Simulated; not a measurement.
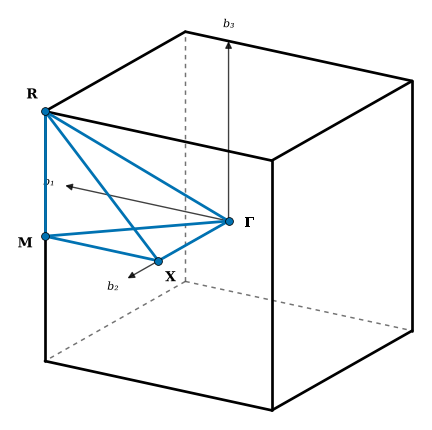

For SiB₃, the geometry relaxed with DFT PBE, scalar-relativistic, plane waves, PAW; the starting structure was generated, so it need not be a known form of this composition: the figure shows the first Brillouin zone with its special points and a band path. All values are computed from the atomic coordinates in the standard setting (tolerance 0.002 Å).

Labels and path follow the convention of Hinuma et al. (2017), as computed by seekpath; the arrows show the directions of the reciprocal primitive vectors b₁, b₂, b₃.

**What lattice type do the shape and the labels point to?**

A simple cubic lattice (cP; extended symbol cP2). The zone is a cube: 6 faces (6 with 4 edges), 12 edges, 8 vertices.

**Write the standard path through the labelled points.**

Γ–X–M–Γ–R–X | R–M

Run time: the PBE cell relaxation behind this (4 atoms in its input) took 15 s of wall time on one thread of Arm Neoverse V1, with a peak memory of 0.33 GiB. The host was shared, and the program was a development build.
